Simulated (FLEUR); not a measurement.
**NiPt: 5 runs along one coordinate**

System: NiPt (R-3m, 2 atoms in the cell).
Method: Kohn-Sham DFT of a periodic cell, LDA, all-electron, spin-polarised (FLEUR MaX-R8.1 (later development tree)).

The 5 runs differ only in the geometry, by an even scaling of the cell at fixed fractional positions. The structure derives from a Materials Project entry.

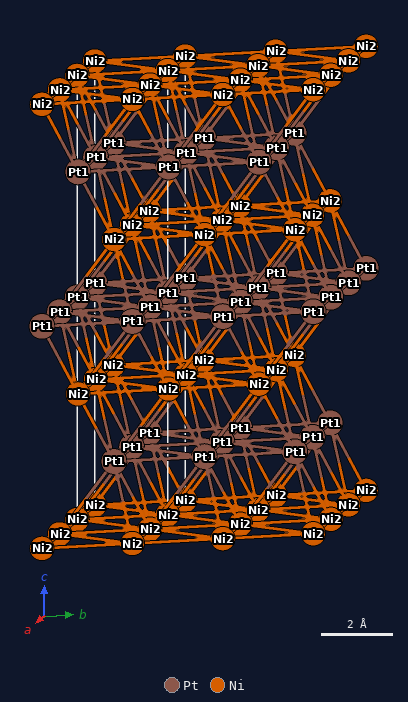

Figure 1. The structure of run 3 (ball-and-stick view of the cell 3 times as large as that of the calculation, set on its symmetry axes, repeated 3 × 3 × 1, seen slightly off an axis; atoms are numbered from 1 in the order of the input). An atom can appear more than once, as a periodic image.

## Input of run 3
```
<?xml version="1.0" encoding="UTF-8" standalone="no"?>
<fleurInput fleurInputVersion="0.39">
   <comment>
      NiPt                                                                                                
   </comment>
   <calculationSetup>
      <cutoffs Kmax="5.03" Gmax="15.6" GmaxXC="15.6" numbands="0"/>
      <scfLoop itmax="60" minDistance="0.00001" maxIterBroyd="15" imix="Anderson" alpha="0.05" precondParam="0.0" spinf="2.0" sdNocoIR="T"/>
      <coreElectrons ctail="T" frcor="F" kcrel="0" coretail_lmax="0"/>
      <xcFunctional name="vwn" relativisticCorrections="F"/>
      <magnetism jspins="2"/>
      <soc l_soc="F" theta="0.0" phi="0.0" spav="F"/>
      <expertModes spex="0" secvar="F"/>
      <geometryOptimization l_f="F" forcealpha="1.0" forcemix="BFGS" epsdisp="0.00001" epsforce="0.00001"/>
      <ldaU l_linMix="F" mixParam="0.05" spinf="1.0"/>
   </calculationSetup>
   <cell>
      <bzIntegration valenceElectrons="36.0" mode="hist" fermiSmearingEnergy="0.00183747">
         <kPointListSelection listName="default-1"/>
         <!-- k-points included here -->
         <xi:include xmlns:xi="http://www.w3.org/2001/XInclude" href="kpts.xml"> </xi:include>
      </bzIntegration>
      <!-- symmetry operations included here -->
      <xi:include xmlns:xi="http://www.w3.org/2001/XInclude" href="sym.xml"> </xi:include>
      <bulkLattice scale="1.0000000000">
         <bravaisMatrix>
            <row-1>    2.5579329844377225     1.4768232971631019     7.9928713124753754</row-1>
            <row-2>   -2.5579329844377225     1.4768232971631019     7.9928713124753754</row-2>
            <row-3>    0.0000000000000000    -2.9536465943262038     7.9928713124753754</row-3>
         </bravaisMatrix>
      </bulkLattice>
   </cell>
   <atomSpecies>
      <species name="Platinum (Pt)" element="Pt" atomicNumber="78">
         <mtSphere radius="2.3" gridPoints="783" logIncrement="0.017"/>
         <atomicCutoffs lmax="9" lnonsphr="9"/>
         <electronConfig flipSpins="F">
            <coreConfig>(1s1/2) (2s1/2) (2p1/2) (2p3/2) (3s1/2) (3p1/2) (3p3/2) (4s1/2) (3d3/2) (3d5/2) (4p1/2) (4p3/2) (4d3/2) (4d5/2) (4f5/2) (4f7/2)</coreConfig>
            <valenceConfig>(5s1/2) (5p1/2) (5p3/2) (6s1/2) (5d3/2) (5d5/2)</valenceConfig>
            <stateOccupation state="(6s1/2)" spinUp="0.500000" spinDown="0.500000"/>
            <stateOccupation state="(5d3/2)" spinUp="1.800000" spinDown="1.800000"/>
            <stateOccupation state="(5d5/2)" spinUp="2.700000" spinDown="2.700000"/>
         </electronConfig>
         <energyParameters s="6" p="6" d="5" f="5"/>
         <lo type="SCLO" l="0" n="5" eDeriv="0"/>
         <lo type="SCLO" l="1" n="5" eDeriv="0"/>
         <lo type="SCLO" l="1" n="5" eDeriv="1"/>
         <lo type="SCLO" l="2" n="5" eDeriv="2"/>
         <lo type="SCLO" l="3" n="5" eDeriv="2"/>
      </species>
      <species name="Nickel (Ni1.000" element="Ni" atomicNumber="28">
         <mtSphere radius="1.95" gridPoints="665" logIncrement="0.018"/>
         <atomicCutoffs lmax="8" lnonsphr="8"/>
         <electronConfig flipSpins="F">
            <coreConfig>(1s1/2) (2s1/2) (2p1/2) (2p3/2)</coreConfig>
            <valenceConfig>(3s1/2) (3p1/2) (3p3/2) (4s1/2) (3d3/2) (3d5/2)</valenceConfig>
            <stateOccupation state="(3d3/2)" spinUp="1.6" spinDown="1.6"/>
            <stateOccupation state="(3d5/2)" spinUp="2.9" spinDown="1.9"/>
         </electronConfig>
         <energyParameters s="4" p="4" d="3" f="4"/>
         <lo type="SCLO" l="0" n="3" eDeriv="0"/>
         <lo type="SCLO" l="1" n="3" eDeriv="0"/>
         <lo type="SCLO" l="1" n="3" eDeriv="1"/>
         <lo type="SCLO" l="2" n="3" eDeriv="2"/>
         <lo type="SCLO" l="3" n="4" eDeriv="2"/>
      </species>
   </atomSpecies>
   <atomGroups>
      <atomGroup species="Platinum (Pt)">
         <relPos label="                   1">1.000/2.000 1.000/2.000 1.000/2.000</relPos>
         <force calculate="T" relaxXYZ="TTT"/>
      </atomGroup>
      <atomGroup species="Nickel (Ni1.000">
         <relPos label="                   2">.0000000000 .0000000000 .0000000000</relPos>
         <force calculate="T" relaxXYZ="TTT"/>
      </atomGroup>
   </atomGroups>
   <output dos="F" band="F" slice="F">
      <checks vchk="F" cdinf="F"/>
      <bandDOS minEnergy="-.5*Htr" maxEnergy="0.5*Htr" sigma="0.015" storeEVData="T"/>
      <vacuumDOS vacdos="F" integ="F" star="F" nstars="0" locx1="0.0" locy1="0.0" locx2="0.0" locy2="0.0" nstm="0" tworkf="0.0"/>
      <unfoldingBand unfoldBand="F" supercellX="1" supercellY="1" supercellZ="1"/>
      <plotting iplot="0" polar="F">
         <plot TwoD="T" vec1="  1.0  0.0  0.0" vec2="  0.0  1.0  0.0" vec3="  0.0  0.0  1.0" zero="  0.0  0.0  0.0" file="plot"/>
      </plotting>
      <chargeDensitySlicing numkpt="0" minEigenval="0.0" maxEigenval="0.0" nnne="0" pallst="F"/>
      <specialOutput eonly="F"/>
      <moessbauerParams electricFieldGradient="T" isomerShift="T" coreHyperfine="T" valenceHyperfine="T"/>
      <magneticCircularDichroism mcd="F" energyLo="-10.0" energyUp="0.0"/>
   </output>
  <!-- We include the file relax.xml here to enable relaxations (see documentation) -->
  <xi:include xmlns:xi="http://www.w3.org/2001/XInclude" href="relax.xml"> <xi:fallback/> </xi:include>
</fleurInput>
```

Command:
```bash
inpgen -f crystal.txt -profile fastHighL; fleur_MPI
```

Lattice vectors (Å) and fractional positions of run 3:
```
   1.353600    0.781501    4.229645
  -1.353600    0.781501    4.229645
   0.000000   -1.563002    4.229645
Pt  0.500000  0.500000  0.500000
Ni  0.000000  0.000000  0.000000
```

Run 4 has the same physical settings and fractional positions; its lattice vectors (Å) are:
```
   1.371412    0.791785    4.285305
  -1.371412    0.791785    4.285305
   0.000000   -1.583571    4.285305
```

## Results, with one run withheld

| run | volume per atom (Å³) | free energy per atom, from the lowest run given (meV) |
| --- | --- | --- |
| 1 | 12.617 | 0.00 |
| 2 | 12.886 | 2.32 |
| 3 | 13.423 | 32.34 |
| 4 | 13.960 | ? |
| 5 | 14.228 | 126.54 |

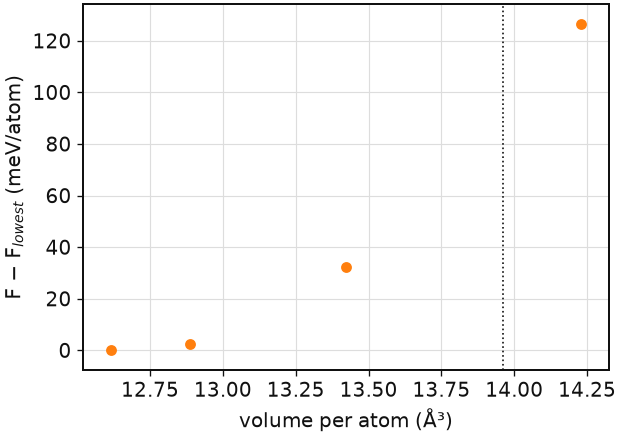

Figure 2. Free energy per atom of the runs given; the dotted line marks run 4.

What should run 4 give?

A quadratic polynomial in V^(−2/3) (the Birch–Murnaghan form), fitted to the 4 runs given, misses them by at most 0.19 meV per atom. With x = V^(−2/3) − 0.17845 Å⁻², it reads F = 20.407 − 7504.6 x + 6.799e+05 x² (meV per atom). At run 4 it gives 89.41 meV per atom, and the run itself gives 89.68. The fit has its minimum at 12.673 Å³ per atom, where V d²F/dV² gives 259 GPa. Cell shape and fractional positions are held, so this is the stiffness under even scaling; the relaxed bulk modulus wasn't computed.

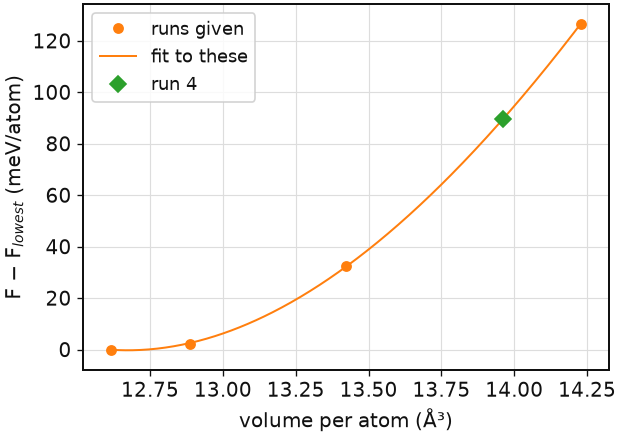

Figure 3. The fit and the withheld run.

## Output (run 4)
```
Welcome to FLEUR        (www.flapw.de)
      MaX-Release 8.1          (www.max-centre.eu)

 ========== k-point set info ==========
 Selected k-point list: default-1
 k-point list type: mesh
 11 x 11 x 11
 Number of k points: 146

 ------------Calculation Setup---------------------------
 Number of MPI-tasks      :            1
 Number of PE/node        :            1
 Number of OMP-threads    :            1
 Most efficient MPI parallelization for:
           1           2          73         146
 Additional eigenvalue parallelization possible
 Number of basis functions:          485
 Approximate size of matrices (H+S) per k-point:         0.004 GB
 --------------------------------------------------------

 Iteration:     1   Distance:      45.31840851 me/bohr^3

 Iteration:     2   Distance:      26.63350828 me/bohr^3

 Iteration:     3   Distance:      24.05066369 me/bohr^3

 Iteration:     4   Distance:      16.03137635 me/bohr^3

 Iteration:     5   Distance:      14.74313711 me/bohr^3

 Iteration:     6   Distance:       5.39235769 me/bohr^3

 Iteration:     7   Distance:       7.54518790 me/bohr^3

 Iteration:     8   Distance:       1.42428958 me/bohr^3

 Iteration:     9   Distance:       1.33825968 me/bohr^3

 Iteration:    10   Distance:       0.83682050 me/bohr^3

 Iteration:    11   Distance:       0.73974877 me/bohr^3

 Iteration:    12   Distance:       0.47133527 me/bohr^3

 Iteration:    13   Distance:       0.39911015 me/bohr^3

 Iteration:    14   Distance:       0.22665774 me/bohr^3

 Iteration:    15   Distance:       0.03402326 me/bohr^3

 Iteration:    16   Distance:       0.03046319 me/bohr^3

 Iteration:    17   Distance:       0.02560436 me/bohr^3

 Iteration:    18   Distance:       0.01128362 me/bohr^3

 Iteration:    19   Distance:       0.00511653 me/bohr^3

 Iteration:    20   Distance:       0.00312679 me/bohr^3

 Iteration:    21   Distance:       0.00156634 me/bohr^3

 Iteration:    22   Distance:       0.00061257 me/bohr^3

 Iteration:    23   Distance:       0.00017782 me/bohr^3

 Iteration:    24   Distance:       0.00019396 me/bohr^3

 Iteration:    25   Distance:       0.00005927 me/bohr^3

 Iteration:    26   Distance:       0.00001526 me/bohr^3

 Iteration:    27   Distance:       0.00000801 me/bohr^3

 ********************************************************************
 Run finished successfully
 Stop message:
   all done
 ********************************************************************
```

Notes: Spin–orbit coupling is left out, which matters for Pt.

Cost: 5 timed runs behind this (LDA equation of state; inputs of 2 atoms) needed 9.1 to 11 min of wall time each (median 10 min), on one thread of Arm Neoverse V1. The hosts were shared with other jobs.
